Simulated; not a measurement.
**AlGaAs₂: 5 runs along one coordinate**

System: AlGaAs₂ (R3m, 4 atoms in the cell).
Method: DFT r2SCAN, scalar-relativistic, plane waves, PAW, no spin polarisation.

The 5 runs differ only in the geometry, by a shift of atoms along one path in a fixed cell. The shift s is measured from run 3: Ga2 moves along the Cartesian direction (0.00, 0.00, 1.00). The structure derives from a Materials Project entry.

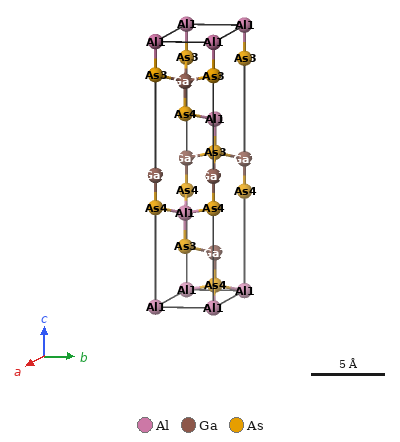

Figure 1. The structure of run 3 (ball-and-stick view of the cell 3 times as large as that of the calculation, set on its symmetry axes, seen at an oblique angle; atoms are numbered from 1 in the order of the input). An atom can appear more than once, as a periodic image.

### Input of run 3
```yaml
crystal:
  lattice:
    - [2.0059055873, 1.1581101308, 6.5502503521]
    - [-2.0059055873, 1.1581101308, 6.5502503521]
    - [0.0, -2.3162202616, 6.5502503521]
  atoms:
    - { symbol: Al, position: [0.9997014526, 0.9997014526, 0.9997014526] }
    - { symbol: Ga, position: [0.5036036657, 0.5036036657, 0.5036036657] }
    - { symbol: As, position: [0.1248616695, 0.1248616695, 0.1248616695] }
    - { symbol: As, position: [0.6252284845, 0.6252284845, 0.6252284845] }
basis:
  ecutwfc: 500
kpoints:
  mp_grid: { grid: [12, 12, 12] }
hamiltonian:
  xc: r2scan
scf:
  occupations: { method: gaussian, width: 0.05 }
output:
  forces: true
  stress: true
  eigenvalues: true
```

Command:
```bash
dft run input.yaml --threads 1 --pin off --max-ram 2560MiB --backend cpu --events-out ev --progress --plain --runs-dir out
```

Run 2 differs from it as follows:
```diff
-    - { symbol: Ga, position: [0.5036036657, 0.5036036657, 0.5036036657] }
+    - { symbol: Ga, position: [0.4934259377, 0.4934259377, 0.4934259377] }
```

### Results, with one run withheld

```csv
run,shift s of Ga2 (Å),"free energy per atom, from the lowest run given (meV)",pressure (GPa),gap on the mesh (eV),force along the path (eV/Å)
1,−0.2667,38.31,0.46,0.64,1.619
2,−0.2000,?,?,?,?
3,0.0000,0.00,0.08,1.35,−0.807
4,0.0666,21.24,0.34,1.33,−1.773
5,0.1333,60.20,0.81,1.24,−2.935
```

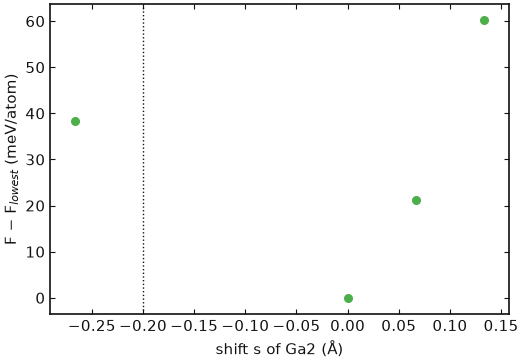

Figure 2. Free energy per atom of the runs given; the dotted line marks run 2.

Fit the runs given and predict run 2.

A quadratic polynomial in the coordinate, fitted to the 4 runs given, misses them by at most 1.42 meV per atom. With x = s + 0.0167, it reads F = −4.7043 + 203.36 x + 1502.6 x² (meV per atom). At run 2 it gives 8.51 meV per atom, and the run itself gives 14.70. The slope of the fit gives a force −dF/ds of 1.390 eV/Å along the path (summed over the atoms that move), and the printed forces give 1.195 eV/Å. The fit has its minimum at s = −0.0844 Å. The gap on the mesh lies between 0.64 eV (run 1) and 1.35 eV (run 3); run 2 has 0.88 eV. These are gaps of this functional on this mesh, which can miss the band edges; they aren't the measured gap.

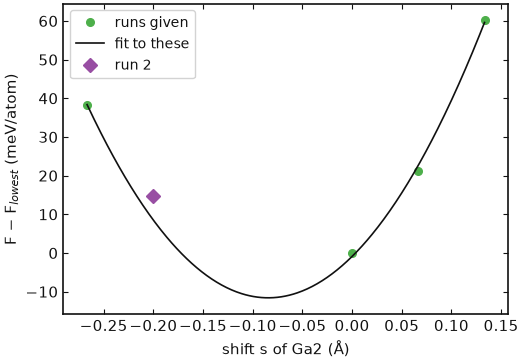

Figure 3. The fit and the withheld run.

### Output, shortened to warnings, some set-up lines, iterations and results (run 2)
```
Basis set: ecut = 500 eV, 2345 PW (Γ), FFT grids on a1−a3, a2−a3, a3, exchange–correlation on 120×120×216 points (64 copies of the dense FFT grid, shifted against one another)
Symmetry: 6 space group operations
k-points: 189 of 1728 (time reversal used)
Initial density: superposition of atomic densities (neutral atoms: chi_scale 0, normalization atom), corrected by the library's trained network
[...]
SCF iter   1: F=—  HF=-14061.877041 eV  |F-HF|=—  |Δ(HF+E_count)|=         —  Δρ=6.13e-3  dr2=2.46e-2  dr2_τ=1.32e-2  ethr=1.77e-3  ⟨swp⟩=6.2  Hψ=23083  notcnv=0
SCF iter   2: F=—  HF=-14061.905532 eV  |F-HF|=—  |Δ(HF+E_count)|=   2.85e-2  Δρ=2.04e-3  dr2=4.45e-3  dr2_τ=6.07e-5  ethr=5.34e-5  ⟨swp⟩=2.0  Hψ=11908  notcnv=0  defer=189
SCF iter   3: F=—  HF=-14061.904880 eV  |F-HF|=—  |Δ(HF+E_count)|=   6.52e-4  Δρ=1.52e-3  dr2=1.69e-3  dr2_τ=1.27e-5  ethr=9.67e-6  ⟨swp⟩=2.0  Hψ=6898  notcnv=0
SCF iter   4: F=—  HF=-14061.904802 eV  |F-HF|=—  |Δ(HF+E_count)|=   7.79e-5  Δρ=2.53e-4  dr2=5.02e-5  dr2_τ=1.86e-6  ethr=3.68e-6  ⟨swp⟩=2.2  Hψ=7587  notcnv=0
SCF iter   5: F=—  HF=-14061.904790 eV  |F-HF|=—  |Δ(HF+E_count)|=   1.22e-5  Δρ=1.24e-4  dr2=1.24e-5  dr2_τ=2.38e-7  ethr=1.09e-7  ⟨swp⟩=2.0  Hψ=9450  notcnv=0
SCF iter   6: F=—  HF=-14061.904794 eV  |F-HF|=—  |Δ(HF+E_count)|=   4.26e-6  Δρ=3.65e-5  dr2=1.93e-6  dr2_τ=2.27e-8  ethr=2.69e-8  ⟨swp⟩=3.0  Hψ=9034  notcnv=0
SCF iter   7: F=—  HF=-14061.904795 eV  |F-HF|=—  |Δ(HF+E_count)|=   5.93e-7  Δρ=9.68e-6  dr2=1.41e-7  dr2_τ=7.56e-10  ethr=4.19e-9  ⟨swp⟩=2.0  Hψ=6274  notcnv=0
SCF iter   8: F=-14061.904795 eV  HF=-14061.904795 eV  |F-HF|=4.75e-9  |Δ(HF+E_count)|=   5.14e-8  Δρ=2.40e-6  dr2=8.09e-9  dr2_τ=1.08e-10  ethr=2.17e-10  ⟨swp⟩=4.8  Hψ=20514 …
SCF 1 converged in 8 iterations: F = -14061.904795 eV  dr2 = 8.09e-9
SCF converged after 8 iterations
Free energy (F): -14061.904795 eV
Harris-Foulkes:  -14061.904795 eV  (|F-HF|=4.75e-9)
Internal energy: -14061.904795 eV  (E = F + TS)
E sigma→0 (E₀):  -14061.904795 eV
Fermi energy:    7.570798 eV
--- Per-component energies (eV) ---
  E_band       = -621.205239
  E_kinetic    = 345.291157
  E_local      = -6407.631304  (includes V_loc(G=0)·N_el)
  E_nonlocal   = -902.951119
  E_hartree    = 3290.216885
  E_xc         = -247.727963
  E_vxc        = -259.435888  (∫ρ·V_xc dr)
  E_paw        = -6173.404409  (= ΣΔE_a)
  E_vpaw       = 10.038786  (= ΣTr[D̂ρ^β])
  E_aug_tail   = -0.000052  (compensation charges beyond the density's cutoff)
  E_vtau       = 13.049843  (kinetic-family band-sum trace: ∫τ·v_τ [+ j·A + Jᵃ·Aᵃ] dr)
  E_ewald      = -3962.069997
  E_core_change = -3.627993  (= ΣΔE_core)
  E_smearing   = -0.000000  (= −TS)
  E_closure    = 0.000000  (closes the sum)
  Σ components = -14061.904795   (vs F -14061.904795, Δ=0.00e0)
--- Forces (eV/Å), atoms counted from 1 ---
  atom   1  Al     0.00000000    -0.00000000    -0.24337414
  atom   2  Ga     0.00000000     0.00000000     1.19483348
  atom   3  As     0.00000000    -0.00000000    -0.45801244
  atom   4  As     0.00000000    -0.00000000    -0.49343140
  max |Σ_I F_I| component: 1.55e-5 eV/Å
--- Stress (GPa, compression-positive) ---
        0.986159       0.000000       0.000000
        0.000000       0.986159       0.000000
        0.000000       0.000000      -1.298318
  P = ⅓ Tr σ = 0.2247 GPa (2.247 kbar)
```

Run times: 5 timed runs behind this (r2SCAN single point; inputs of 4 atoms) took 66 to 73 s of wall time each (median 71 s), on one thread of Intel Xeon at 2.7 GHz. The hosts were shared, and the program was a development build.
